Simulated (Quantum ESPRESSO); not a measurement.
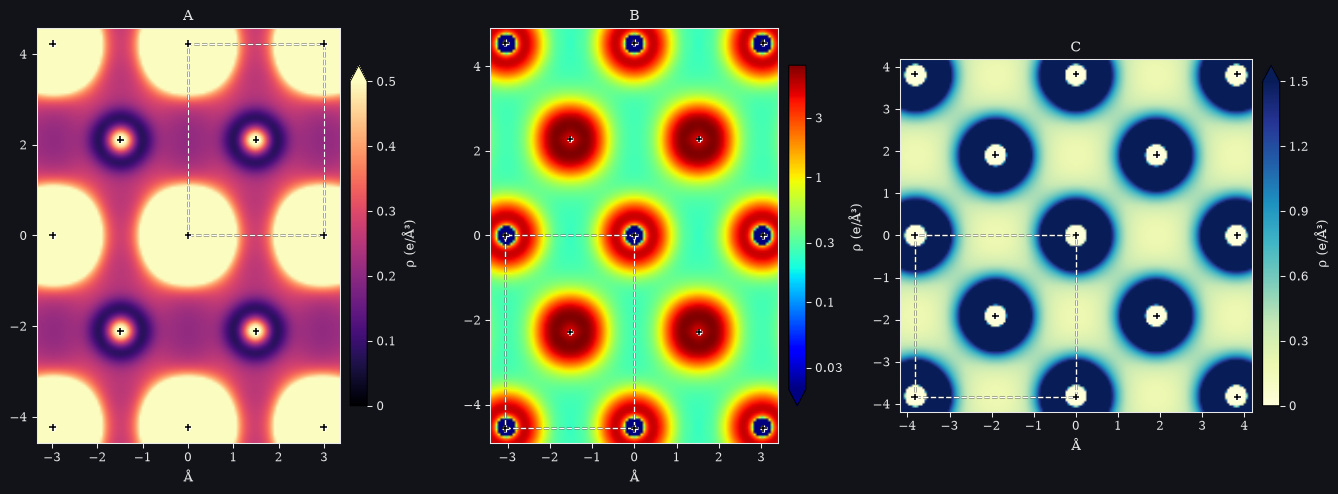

The valence charge density (pseudo) of 3 systems, each on a plane through atoms (crosses mark nuclei in the plane).

Theory: Kohn-Sham DFT of a periodic cell, PBE, SSSP 1.3 efficiency PBE (Quantum ESPRESSO 7.5).

System 1: AlRu, the (011̄) plane of the conventional cell. Space group Pm-3m; computed pressure about 2 GPa in this cell.

System 2: TaRu, the (011̄) plane of the conventional cell. Space group P4/mmm; computed pressure about 3 GPa in this cell.

```
Ta Ru
1.0
     3.05300    0.00000    0.00000
     0.00000    3.05300    0.00000
     0.00000    0.00000    3.38900
Ta Ru
1 1
Direct
  0.50000 0.50000 0.50000
  0.00000 0.00000 0.00000
```

System 3: Ir, the (100) plane of the conventional cell. Space group Fm-3m; computed pressure about 10 GPa in this cell.

**Which map belongs to which system?**

Panel A is system 1, AlRu: the plane holds Ru and Al. Al–Ru (2.59 Å): the density is about 0.35 e/Å³ at the midpoint. Panel B is system 2, TaRu: the plane holds Ta and Ru. Ta–Ru (2.74 Å): the density is about 0.36 e/Å³ at the midpoint. Panel C is system 3, Ir: the plane holds Ir. Ir–Ir (2.71 Å): ρ at the midpoint is about 0.45 e/Å³.

Run times: 3 timed runs behind this (PBE single point) took 13 to 35 s of wall time each, on one thread of Arm Neoverse V2 or Intel Xeon Platinum 8375C (Ice Lake). The hosts were shared with other jobs, which can slow a run.
